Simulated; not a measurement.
Run report: Zn7Se8 (charge −2), nudged elastic band (part 2 of 2)

Continued. System: Zn7Se8 (defect cell, 15 atoms in the cell, total charge −2). Method: DFT LDA, scalar-relativistic, plane waves, PAW, no spin polarisation; cutoff 420 eV, 2×2×2 k-mesh, Gaussian smearing of 0.02 eV. The structure derives from a Materials Project entry. It belongs to a series of runs on one base structure; here: climbing-image band for the jump of Zn by 3.94 A.

Geometry of the input (Å; fractional positions):
```
0.0000  5.5675  -5.5675
5.5675  5.5675  0.0000
5.5675  0.0000  -5.5675
Zn 0.4868  0.5132  -0.0132
Zn 1.0132  0.5132  -0.0132
Zn 1.0132  -0.0132  -0.0132
Zn 0.4868  0.5132  0.5132
Zn 0.4868  -0.0132  0.5132
Zn 1.0000  0.5000  0.5000
Zn 1.0132  -0.0132  0.5132
Se 0.3780  0.3740  0.3740
Se 0.3825  0.8825  0.3524
Se 0.8740  0.3740  0.3740
Se 0.8740  0.8780  0.3740
Se 0.3825  0.3524  0.8825
Se 0.3825  0.8825  0.8825
Se 0.8740  0.3740  0.8780
Se 0.8524  0.8825  0.8825
```

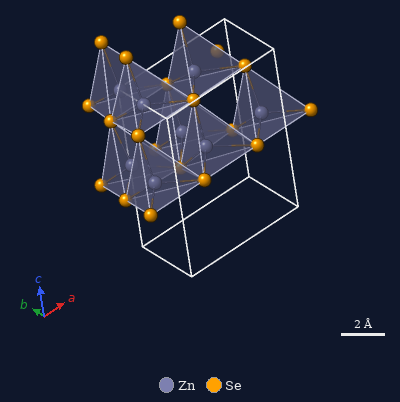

*The starting structure (polyhedral view of the cell of the calculation, seen slightly off an axis; polyhedra are completed across the faces of the cell).*

**Output, continued**
```
--- Forces (eV/Å), atoms counted from 1 ---
  atom   1  Zn     0.00006484     0.00005732     0.02770626
  atom   2  Zn    -0.00161713     0.00151144     0.00283565
  atom   3  Zn     0.00091017    -0.00081978    -0.01404629
  atom   4  Zn     0.00150994    -0.00161595     0.00283390
  atom   5  Zn    -0.00081653     0.00090709    -0.01405155
  atom   6  Zn    -0.01169309    -0.01169371     0.00495619
  atom   7  Zn     0.01170433     0.01170345     0.00504102
  atom   8  Se     0.00204028     0.01065835     0.00005558
  atom   9  Se    -0.01082067    -0.00210336     0.00019033
  atom  10  Se    -0.00005763    -0.00005901    -0.01285232
  atom  11  Se     0.00005329     0.00005441     0.01335037
  atom  12  Se     0.00016197     0.00016410    -0.02052281
  atom  13  Se     0.00000891     0.00001245     0.00420039
  atom  14  Se     0.01065833     0.00204358     0.00005497
  atom  15  Se    -0.00210713    -0.01082043     0.00018857
  max |Σ_I F_I| component: 5.97e-5 eV/Å
--- Band table (eV; the first three rows and the last of 8) ---
  k-point 0: bands = ["-40.8038", "-40.8025", "-40.7996", "-40.7774", "-40.7739", "-40.6192", "-40.6173", "-40.6076", "-40.5965", "-40.5951", "-40.5308", "-40.5306", "-40.5298", "-40.5296", "-40.5278", "-40.5277", "-40.5271", "-40.5270", "-40.4945", "-40.4944", "-40.4938", "-40.4936", "-40.4723", "-40.4720", "-40.4716", "-40.4714", "-40.4672", "-40.4671", "-40.4665", "-40.4664", "-40.1318", "-40.1314", "-40.0215", "-40.0097", "-39.9828", "-39.6548", "-39.6479", "-39.5942", "-39.5775", "-39.5678", "-6.9570", "-6.1908", "-6.0752", "-5.9904", "-5.9329", "-5.6497", "-5.5578", "-5.0213", "-0.4990", "-0.4989", "-0.4555", "-0.4192", "-0.3863", "-0.3698", "-0.3689", "-0.3548", "-0.3375", "-0.3307", "-0.3188", "-0.2930", "-0.2747", "-0.2542", "-0.1915", "-0.1496", "-0.1446", "-0.1349", "-0.1141", "-0.1117", "-0.0759", "-0.0547", "-0.0506", "-0.0301", "-0.0209", "0.0232", "0.0603", "0.1032", "0.1218", "0.1758", "0.1815", "0.1944", "0.2048", "0.2297", "0.2640", "0.7184", "1.0809", "1.1039", "1.2087", "1.4335", "1.9535", "3.0463", "4.0817", "4.2450", "4.3743", "4.4934", "4.5629", "4.8711", "5.3056", "5.6016", "5.6476", "5.7609", "5.7711", "5.9607", "6.0482", "6.4775", "6.4960", "6.5130", "7.0439", "7.2792", "8.4668", "8.6342", "8.7483", "9.0487", "9.2983", "9.4272", "9.7116", "9.7664", "11.2019", "11.2592", "11.9830", "12.1590", "12.3906", "12.5648", "12.6215", "12.9233", "12.9369", "13.3552", "13.4281", "13.7039", "13.9230"]
  k-point 1: bands = ["-40.8038", "-40.8025", "-40.7996", "-40.7774", "-40.7739", "-40.6192", "-40.6173", "-40.6076", "-40.5965", "-40.5951", "-40.5308", "-40.5307", "-40.5298", "-40.5297", "-40.5278", "-40.5277", "-40.5271", "-40.5270", "-40.4945", "-40.4944", "-40.4937", "-40.4936", "-40.4722", "-40.4721", "-40.4715", "-40.4714", "-40.4672", "-40.4671", "-40.4665", "-40.4664", "-40.1318", "-40.1314", "-40.0215", "-40.0097", "-39.9828", "-39.6548", "-39.6479", "-39.5942", "-39.5775", "-39.5678", "-6.7003", "-6.3855", "-6.1635", "-5.9804", "-5.8093", "-5.7916", "-5.6204", "-5.0766", "-0.5083", "-0.4736", "-0.4378", "-0.4236", "-0.4176", "-0.3893", "-0.3785", "-0.3440", "-0.3300", "-0.3186", "-0.3027", "-0.2927", "-0.2862", "-0.2412", "-0.2267", "-0.2107", "-0.1738", "-0.1692", "-0.1498", "-0.1410", "-0.1382", "-0.0675", "-0.0578", "-0.0439", "-0.0203", "0.0200", "0.0374", "0.1061", "0.1154", "0.1411", "0.1451", "0.1817", "0.2240", "0.2266", "0.2580", "1.1814", "1.4825", "1.5646", "1.6470", "2.2806", "3.1372", "3.1679", "3.6740", "3.7047", "3.8105", "3.9872", "4.0729", "4.4286", "4.4375", "4.7430", "4.7902", "4.9839", "5.2001", "5.2502", "5.9323", "5.9363", "6.1114", "6.2282", "7.0616", "8.4299", "8.9919", "9.6281", "9.7041", "9.9873", "10.1460", "11.1572", "11.4261", "11.4505", "11.7502", "11.9078", "12.1897", "12.6588", "12.6598", "12.6860", "12.7933", "12.9906", "13.2054", "13.6538", "13.7647", "13.8670", "13.8926"]
  k-point 2: bands = ["-40.8038", "-40.8025", "-40.7996", "-40.7774", "-40.7739", "-40.6192", "-40.6173", "-40.6076", "-40.5965", "-40.5951", "-40.5308", "-40.5306", "-40.5299", "-40.5297", "-40.5278", "-40.5277", "-40.5271", "-40.5270", "-40.4945", "-40.4943", "-40.4938", "-40.4936", "-40.4722", "-40.4720", "-40.4716", "-40.4714", "-40.4672", "-40.4671", "-40.4665", "-40.4664", "-40.1318", "-40.1314", "-40.0215", "-40.0097", "-39.9828", "-39.6548", "-39.6479", "-39.5942", "-39.5775", "-39.5678", "-6.6432", "-6.4692", "-6.0900", "-5.9915", "-5.9301", "-5.7625", "-5.5856", "-5.0549", "-0.5179", "-0.4705", "-0.4667", "-0.4234", "-0.3862", "-0.3691", "-0.3613", "-0.3528", "-0.3340", "-0.3247", "-0.3046", "-0.2887", "-0.2711", "-0.2405", "-0.2119", "-0.2110", "-0.1801", "-0.1508", "-0.1367", "-0.1258", "-0.1029", "-0.0813", "-0.0559", "-0.0502", "-0.0067", "0.0037", "0.0317", "0.0977", "0.1257", "0.1302", "0.1589", "0.1776", "0.2023", "0.2069", "0.2150", "1.2845", "1.6300", "1.6373", "1.8689", "1.8692", "2.6046", "3.1489", "3.4420", "3.4758", "3.8025", "3.9523", "4.1648", "4.3669", "4.8639", "5.0118", "5.0538", "5.0864", "5.3208", "5.3725", "5.5672", "6.1069", "6.3050", "6.3765", "6.7449", "8.5552", "9.2526", "9.4618", "9.8525", "10.1760", "10.1832", "10.2326", "10.8431", "11.2843", "11.7811", "11.8681", "12.2141", "12.4279", "12.5646", "12.7098", "12.9604", "13.1906", "13.2604", "13.2685", "13.5968", "13.9396", "13.9900"]
  k-point 7: bands = ["-40.8038", "-40.8025", "-40.7996", "-40.7774", "-40.7739", "-40.6192", "-40.6173", "-40.6076", "-40.5965", "-40.5951", "-40.5308", "-40.5306", "-40.5299", "-40.5297", "-40.5278", "-40.5277", "-40.5271", "-40.5270", "-40.4945", "-40.4943", "-40.4938", "-40.4936", "-40.4723", "-40.4720", "-40.4716", "-40.4714", "-40.4672", "-40.4671", "-40.4665", "-40.4664", "-40.1318", "-40.1314", "-40.0215", "-40.0097", "-39.9828", "-39.6548", "-39.6479", "-39.5942", "-39.5775", "-39.5678", "-6.6434", "-6.4689", "-6.0904", "-5.9915", "-5.9300", "-5.7625", "-5.5856", "-5.0549", "-0.5179", "-0.4705", "-0.4669", "-0.4234", "-0.3862", "-0.3691", "-0.3613", "-0.3526", "-0.3339", "-0.3245", "-0.3049", "-0.2888", "-0.2711", "-0.2405", "-0.2119", "-0.2107", "-0.1801", "-0.1509", "-0.1368", "-0.1259", "-0.1029", "-0.0814", "-0.0560", "-0.0502", "-0.0067", "0.0037", "0.0317", "0.0977", "0.1258", "0.1301", "0.1589", "0.1777", "0.2023", "0.2069", "0.2150", "1.2847", "1.6298", "1.6372", "1.8684", "1.8692", "2.6045", "3.1494", "3.4422", "3.4761", "3.8026", "3.9523", "4.1643", "4.3672", "4.8638", "5.0116", "5.0541", "5.0862", "5.3211", "5.3729", "5.5664", "6.1068", "6.3045", "6.3767", "6.7450", "8.5557", "9.2527", "9.4618", "9.8523", "10.1758", "10.1829", "10.2320", "10.8428", "11.2843", "11.7822", "11.8686", "12.2145", "12.4283", "12.5652", "12.7093", "12.9601", "13.1904", "13.2602", "13.2680", "13.5967", "13.9392", "13.9907"]
this run last wrote the band of iteration 11 to [file]
--- NEB band (5 images, 11 band iterations, 323 SCF iterations) ---
  forward barrier  = 1.496880 eV
  backward barrier = 1.496881 eV
  lagrangian_above_aufbau_ev (what the smearing adds, to first order; not taken off the barriers): saddle image -0.000000 eV, end points +0.000000 and +0.000000 eV
  climbing image's point = of an order that was not read
  energies are F+E_penalty+E_count in eV, relative to image 0
  image     s (Å)  Δ vs image 0  max|band force component| (eV/Å)
      0    0.0000      0.000000                                 —
      1    1.2335      0.751048                          8.122e-3
  *   2    2.4669      1.496880                          2.771e-2
      3    3.6996      0.750266                          8.150e-3
      4    4.9324     -0.000000                                 —
  climbing-image geometry (image 2):
  cell:  # Å, volume = 345.1573 Å³
    - [0.0, 5.5675272894, -5.5675272894]
    - [5.5675272894, 5.5675272894, 0.0]
    - [5.5675272894, 0.0, -5.5675272894]
  atoms:
    - { symbol: Zn, position: [0.5446981957806054, 0.20519491384245792, 0.044697112957357565] }
    - { symbol: Zn, position: [0.9630120176440444, 0.5254950088203179, -0.014009322278170422] }
    - { symbol: Zn, position: [1.0481743715667324, -0.018878693882586117, -0.010342236421552742] }
    - { symbol: Zn, position: [0.48598998434413415, 0.5254951764068425, 0.46301237471124684] }
    - { symbol: Zn, position: [0.4896576434942481, -0.01887835499382806, 0.548173840875658] }
    - { symbol: Zn, position: [1.005618557304459, 0.4866055471159493, 0.5056186072200166] }
    - { symbol: Zn, position: [1.0055971510147603, 0.0022212735045753496, 0.5055971874363996] }
    - { symbol: Se, position: [0.3829719324804058, 0.35640156954061913, 0.3527560085560724] }
    - { symbol: Se, position: [0.38296607552248957, 0.9078627784774493, 0.35281532798847565] }
    - { symbol: Se, position: [0.8644501233184971, 0.3855740252807417, 0.36445064687422063] }
    - { symbol: Se, position: [0.8830977055233352, 0.8669190473578445, 0.38309771206861665] }
    - { symbol: Se, position: [0.3319844201649975, 0.4179304593431541, 0.8319847992856069] }
    - { symbol: Se, position: [0.4062100958931023, 0.8437932540083573, 0.9062096233123003] }
    - { symbol: Se, position: [0.8527562244784941, 0.3564012712174872, 0.8829720925125533] }
    - { symbol: Se, position: [0.8528155014696945, 0.907862723960617, 0.8829662249011985] }
```

**The last band as extended XYZ (Å, eV, eV/Å)**
```
15
Lattice="0.0000 5.5675 -5.5675 5.5675 5.5675 0.0000 5.5675 0.0000 -5.5675" Properties=species:S:1:pos:R:3:forces:R:3 image=0 energy=-65783.92712
Zn    2.7838    5.5675   -2.6368    0.0000   0.0000  -0.0064
Zn    2.7838    8.4983   -5.5675    0.0000  -0.0064   0.0000
Zn   -0.1470    5.5675   -5.5675    0.0064   0.0000   0.0000
Zn    5.7145    5.5675   -5.5675   -0.0064   0.0000   0.0000
Zn    2.7838    2.6368   -5.5675    0.0000   0.0064   0.0000
Zn    5.5675    8.3513   -8.3513    0.0000   0.0000   0.0000
Zn    2.7838    5.5675   -8.4983    0.0000   0.0000   0.0064
Se    4.1647    4.1866   -4.1866   -0.0062   0.0062  -0.0062
Se    6.8754    7.0434   -4.0916   -0.0012   0.0012   0.0012
Se    4.1647    6.9484   -6.9484   -0.0062  -0.0062   0.0062
Se    6.9704    9.7542   -6.9484    0.0062   0.0062   0.0062
Se    6.8754    4.0916   -7.0434   -0.0012  -0.0012  -0.0012
Se    9.8272    7.0434   -7.0434    0.0012   0.0012  -0.0012
Se    6.9704    6.9484   -9.7542    0.0062  -0.0062  -0.0062
Se    9.8272    9.6592   -9.6592    0.0012  -0.0012   0.0012
15
Lattice="0.0000 5.5675 -5.5675 5.5675 5.5675 0.0000 5.5675 0.0000 -5.5675" Properties=species:S:1:pos:R:3:forces:R:3 image=1 energy=-65783.17607
Zn    2.1663    4.9500   -2.9104    0.7695   0.7694   0.4013
Zn    2.8950    8.4237   -5.3405    0.0007   0.0997  -0.0561
Zn   -0.2057    5.6626   -5.7682   -0.0902  -0.1224   0.0105
Zn    5.6399    5.6787   -5.3405    0.0997   0.0007  -0.0561
Zn    2.8788    2.5781   -5.7682   -0.1224  -0.0902   0.0105
Zn    5.5576    8.3413   -8.3500   -0.0196  -0.0196   0.0671
Zn    2.8447    5.6285   -8.4780   -0.0250  -0.0250  -0.0703
Se    4.0576    4.1019   -4.1858    0.0669  -0.0626  -0.0967
Se    7.0010    7.1759   -4.0757   -0.0732  -0.0619   0.0226
Se    4.1955    6.9792   -6.8522   -0.0265  -0.0265  -0.0181
Se    6.9948    9.7786   -7.0336   -0.0128  -0.0128   0.0250
Se    6.7576    3.9738   -6.6143   -0.2620  -0.2620  -0.1471
Se    9.6211    6.8373   -7.3176   -0.1805  -0.1805  -0.0183
Se    6.8856    6.8413   -9.7534   -0.0626   0.0669  -0.0967
Se    9.9597    9.7847   -9.6432   -0.0619  -0.0732   0.0226
15
Lattice="0.0000 5.5675 -5.5675 5.5675 5.5675 0.0000 5.5675 0.0000 -5.5675" Properties=species:S:1:pos:R:3:forces:R:3 image=2 energy=-65782.43024
Zn    1.3913    4.1750   -3.2815    0.0001   0.0001   0.0277
Zn    2.8477    8.2873   -5.2836   -0.0016   0.0015   0.0028
Zn   -0.1627    5.7306   -5.7782    0.0009  -0.0008  -0.0140
Zn    5.5035    5.6315   -5.2836    0.0015  -0.0016   0.0028
Zn    2.9469    2.6211   -5.7782   -0.0008   0.0009  -0.0141
Zn    5.5242    8.3080   -8.4139   -0.0117  -0.0117   0.0050
Zn    2.8273    5.6111   -8.4136    0.0117   0.0117   0.0050
Se    3.9483    4.1165   -4.0962    0.0020   0.0107   0.0001
Se    7.0189    7.1867   -4.0965   -0.0108  -0.0021   0.0002
Se    4.1758    6.9595   -6.8419   -0.0001  -0.0001  -0.0129
Se    6.9595    9.7433   -7.0496    0.0001   0.0001   0.0134
Se    6.9589    4.1752   -6.4804    0.0002   0.0002  -0.0205
Se    9.7432    6.9594   -7.3069    0.0000   0.0000   0.0042
Se    6.9002    6.7320   -9.6637    0.0107   0.0020   0.0001
Se    9.9705    9.8026   -9.6640   -0.0021  -0.0108   0.0002
15
Lattice="0.0000 5.5675 -5.5675 5.5675 5.5675 0.0000 5.5675 0.0000 -5.5675" Properties=species:S:1:pos:R:3:forces:R:3 image=3 energy=-65783.17686
Zn    0.6169    3.4007   -2.9104   -0.7695  -0.7695   0.4017
Zn    2.7114    8.2400   -5.3404   -0.0996  -0.0006  -0.0562
Zn   -0.0949    5.7734   -5.7682    0.1224   0.0899   0.0107
Zn    5.4563    5.4952   -5.3404   -0.0006  -0.0996  -0.0562
Zn    2.9897    2.6889   -5.7682    0.0899   0.1224   0.0107
Zn    5.5067    8.2905   -8.4780    0.0249   0.0249  -0.0702
Zn    2.7939    5.5776   -8.3500    0.0195   0.0195   0.0669
Se    3.9591    4.1342   -4.0755    0.0621   0.0730   0.0224
Se    7.0333    7.0774   -4.1860    0.0624  -0.0669  -0.0967
Se    4.1560    6.9397   -6.8522    0.0264   0.0264  -0.0182
Se    6.9241    9.7079   -7.0336    0.0127   0.0127   0.0251
Se    7.1607    4.3770   -6.6144    0.2627   0.2627  -0.1473
Se    9.8652    7.0814   -7.3176    0.1806   0.1806  -0.0185
Se    6.9180    6.7429   -9.6430    0.0730   0.0621   0.0224
Se    9.8612    9.8171   -9.7535   -0.0669   0.0624  -0.0967
15
Lattice="0.0000 5.5675 -5.5675 5.5675 5.5675 0.0000 5.5675 0.0000 -5.5675" Properties=species:S:1:pos:R:3:forces:R:3 image=4 energy=-65783.92712
Zn    0.0000    2.7838   -2.6368    0.0000   0.0000  -0.0064
Zn    2.6368    8.3513   -5.5675    0.0064   0.0000   0.0000
Zn    0.0000    5.7145   -5.5675    0.0000  -0.0064   0.0000
Zn    5.5675    5.4205   -5.5675    0.0000   0.0064   0.0000
Zn    2.9308    2.7838   -5.5675   -0.0064   0.0000   0.0000
Zn    5.5675    8.3513   -8.4983    0.0000   0.0000   0.0064
Zn    2.7838    5.5675   -8.3513    0.0000   0.0000   0.0000
Se    4.0917    4.2596   -4.0917   -0.0012   0.0012   0.0012
Se    6.9484    6.9704   -4.1866   -0.0062   0.0062  -0.0062
Se    4.1866    6.9704   -6.9484    0.0062   0.0062   0.0062
Se    6.9484    9.7322   -6.9484   -0.0062  -0.0062   0.0062
Se    7.0434    4.2596   -7.0434    0.0012   0.0012  -0.0012
Se    9.6592    6.8754   -7.0434   -0.0012  -0.0012  -0.0012
Se    7.0434    6.8754   -9.6592    0.0012  -0.0012   0.0012
Se    9.7542    9.7322   -9.7542    0.0062  -0.0062  -0.0062
```

**Results in brief**

```csv
quantity,value
outcome,converged
"highest image above the start",1.497 eV
"highest image above the end",1.497 eV
electrons treated,214
hardware,"4 threads of Intel Xeon (Sapphire Rapids), 192 GiB of memory available, shared host"
wall time,4.7 min (CPU time 12 min)
peak memory,2 GiB
```

The k-point mesh may be coarse for a cell of this size, so the results may not be converged. Whether the highest image is a saddle point, and of what order, was not checked.
